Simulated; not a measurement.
Consider BeO.

Input

```
crystal:
  lattice:
    - [2.7294514339, 0.0, 0.0]
    - [-1.3647257169, 2.3637742802, 0.0]
    - [0.0, 0.0, 4.450809261]
  atoms:
    - { symbol: O, position: [0.6666666667, 0.3333333333, 0.375] }
    - { symbol: O, position: [0.3333333333, 0.6666666667, 0.875] }
    - { symbol: Be, position: [0.6666666667, 0.3333333333, 0.0] }
    - { symbol: Be, position: [0.3333333333, 0.6666666667, 0.5] }
hamiltonian:
  xc: r2scan
  pseudopotentials: { kind: paw }
  dispersion: rvv10
kpoints:
  mp_grid: { grid: [11, 11, 6] }
scf:
  occupations: { method: fermi_dirac, width: 0.05 }
output:
  forces: true
  stress: true
  eigenvalues: true
  write_density: true
  write_potential: true
  elf: true
  volumetric_format: npy
```

Command:

```sh
dft run input.yaml --threads 2 --pin off --max-ram 5120MiB --backend cpu --events-out ev --progress --plain --runs-dir out
```

Below, planes, directions and counts refer to the conventional cell (a = 2.73 Å, b = 2.73 Å, c = 4.45 Å, α = 90.00°, β = 90.00°, γ = 120.00°).

Space group P6₃mc; computed pressure about −11 GPa in this cell.

The calculation used an electronic-structure code Kohn-Sham DFT of a periodic cell, r2SCAN with rVV10, built-in PAW.

> Predict the valence pseudo-density and electron localisation function between the atoms.

Be–O (1.67 Å): ρ is about 0.89 e/Å³ halfway; the ELF peaks at about 0.85 in the valence shell of O, 0.6 Å from its nucleus, and is about 0.85 at the midpoint.

> Does the calculation make it a metal, or give it a gap?

It is gapped, with a Kohn–Sham gap of 8.0 eV on the k-point mesh (the band edges may lie off the mesh, which would make the gap smaller).

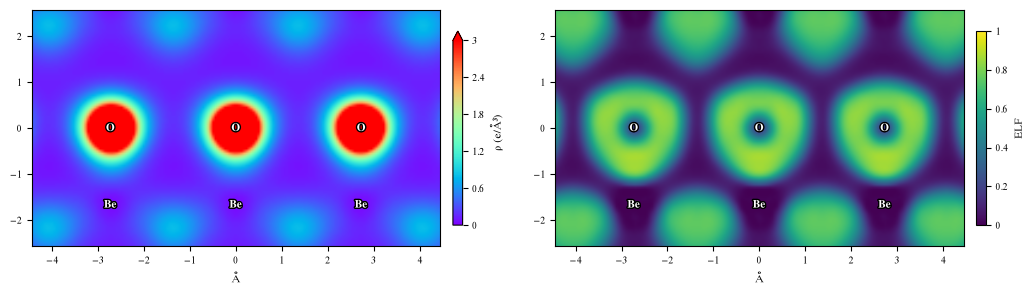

Computed valence pseudo-density and electron localisation function on the (010) plane of the conventional cell, in this order. Atoms just off the plane (O, 0.8 Å away and Be, 0.8 Å away) can leave unmarked features too.

The density is the valence pseudo-density of a PAW calculation; it isn't the true density close to the nuclei.

Timing: the run behind this (4 atoms in its input) took 3.4 s of wall time on 2 threads of Intel Xeon Platinum 8488C (Sapphire Rapids), with a peak memory of 0.5 GiB. The host was shared, and the program was a development build.
